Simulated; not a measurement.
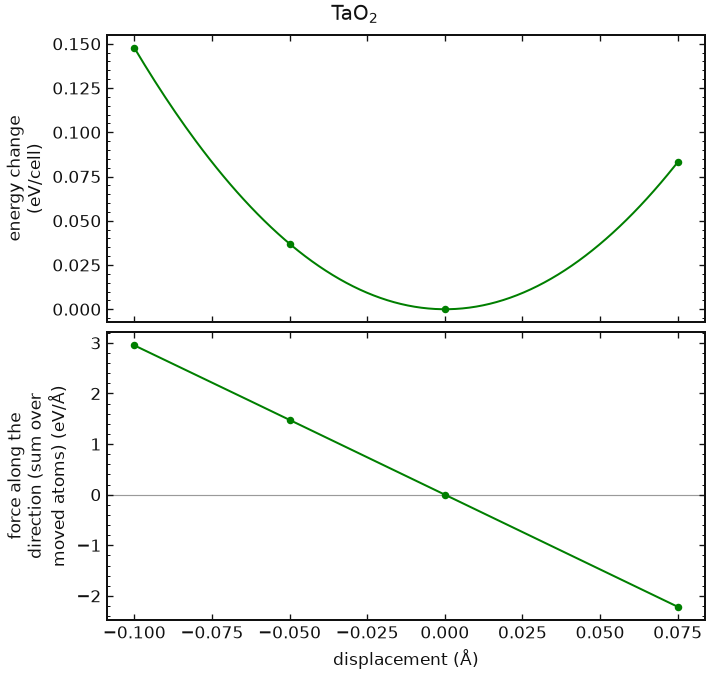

The figure shows the energy change and force along the direction (sum over moved atoms) against displacement for TaO₂, space group P4_2/mnm (No. 136).

Structure:
```
CELL_PARAMETERS angstrom
4.95094 0.00000 0.00000
0.00000 4.95094 0.00000
0.00000 0.00000 2.85082
ATOMIC_POSITIONS crystal
Ta 0.00000 0.00000 0.50000
Ta 0.50000 0.50000 0.00000
O 0.71344 0.28656 0.50000
O 0.28656 0.71344 0.50000
O 0.21344 0.21344 0.00000
O 0.78656 0.78656 0.00000
```

How it was computed, with an electronic-structure code: one atom of a crystal moved along a line, all else fixed, by plane-wave density functional theory with PAW datasets, free energies less that of the undisturbed cell; scalar-relativistic. Level: PBEsol, no spin polarisation.

wave cutoff 420 eV; k mesh 10×10×16; occupations Gaussian; smearing width 0.15 eV; k shift (0, 0, 0) (mesh steps); start relaxed; moved atom 1; direction (1, 0, 0) (Cartesian unit vector).

> Is the starting structure at a minimum along this coordinate?

Yes: the energy rises on both sides of the starting structure, which is therefore a minimum along this path.

> How does the force along the direction (sum over moved atoms) vary with displacement?

It falls from 2.95 eV/Å at displacement −0.100 Å to −2.22 eV/Å at 0.075 Å, and changes sign near 0.000 Å.

The computed values:

| displacement (Å) | energy change (eV/cell) | force along the direction (sum over moved atoms) (eV/Å) |
| --- | --- | --- |
| −0.100 | 0.1477 | 2.95 |
| −0.050 | 0.0370 | 1.48 |
| 0.000 | 0.0000 | 0.00 |
| 0.075 | 0.0831 | −2.22 |

Cost: 4 of the runs behind this (PBEsol single point; inputs of 6 atoms) took 2.8 to 66 s of wall time each, on 1 to 2 threads of AMD EPYC 9R45 (Zen 5) or Intel Xeon 6975P-C (Granite Rapids). Launch command of the longest: `dft run input.yaml --threads 1 --pin off --max-ram 2560MiB --backend cpu --events-out ev --progress --plain --runs-dir out`. The hosts were shared, and the program was a development build.
